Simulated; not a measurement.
VI₂ (space group P-3m1, No. 164): the end point of a relaxation with DFT PBEsol, scalar-relativistic, plane waves, PAW.

```
V I
1.0
     4.03272    0.00000    0.00000
    -2.01636    3.49244    0.00000
     0.00000    0.00000    6.69957
V I
1 2
Direct
  0.00000 0.00000 0.00000
  0.66667 0.33333 0.77016
  0.33333 0.66667 0.22984
```

Describe how the polyhedra about V are linked (bonds: I–V below 3.1 Å).

V: VI6 octahedron, sharing edges with six neighbours.

They form layers of edge-sharing octahedra parallel to (001).

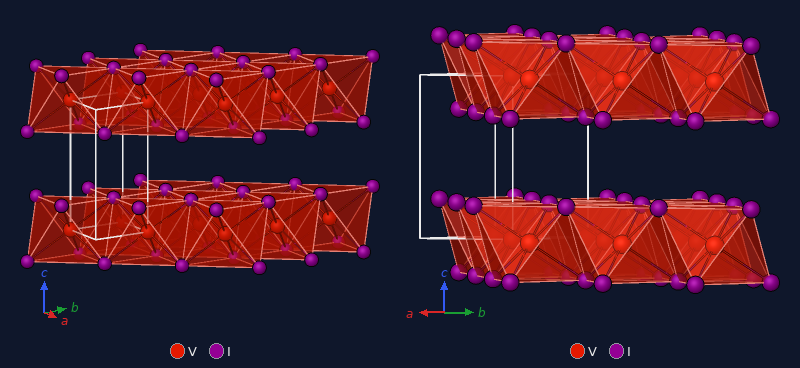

Polyhedra are drawn about V (bonds: I–V below 3.1 Å); other atoms are plain spheres. Two views of the same piece.

Time and hardware: the PBEsol cell relaxation behind this (3 atoms in its input) took 71 s on one thread (processor not recorded). The program was a development build.
